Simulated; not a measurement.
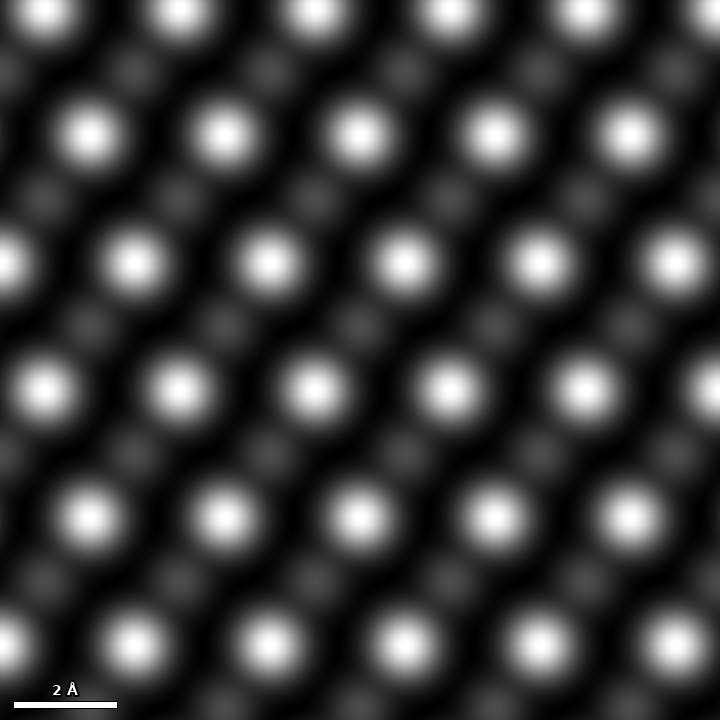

Dark-field STEM-like image of TiO (Fm-3m, No. 225). The image is simulated as a sum over atoms of Z^1.8, blurred by a 0.86 Å probe (no channelling). The probe carries 25 % of its weight in a tail 2.5 times as wide. The display is stretched by a gamma of 0.65; percentages refer to the linear signal. Structure used: a calculation's starting geometry.

```
Ti O
1.0
     4.29300    0.00000    0.00000
     0.00000    4.29300    0.00000
     0.00000    0.00000    4.29300
Ti O
4 4
Direct
  0.00000 0.00000 0.00000
  0.00000 0.50000 0.50000
  0.50000 0.00000 0.50000
  0.50000 0.50000 0.00000
  0.00000 0.50000 0.00000
  0.00000 0.00000 0.50000
  0.50000 0.50000 0.50000
  0.50000 0.00000 0.00000
```

Question: Which beam direction gives this image, [111], [210], [001] or [110]? (Directions equivalent by symmetry count as one.)

Answer: [110]. The projected cells are 1.75 × 1.75 Å, 120° for [111]; 0.96 × 2.15 Å, 90° for [210]; 2.15 × 2.15 Å, 90° for [001]; 2.63 × 2.63 Å, 109° for [110], and the image repeats as the [110] one does.

The run behind this (4 atoms in its input) needed 11 s of wall time on 2 threads (processor not recorded). The program was a development build.
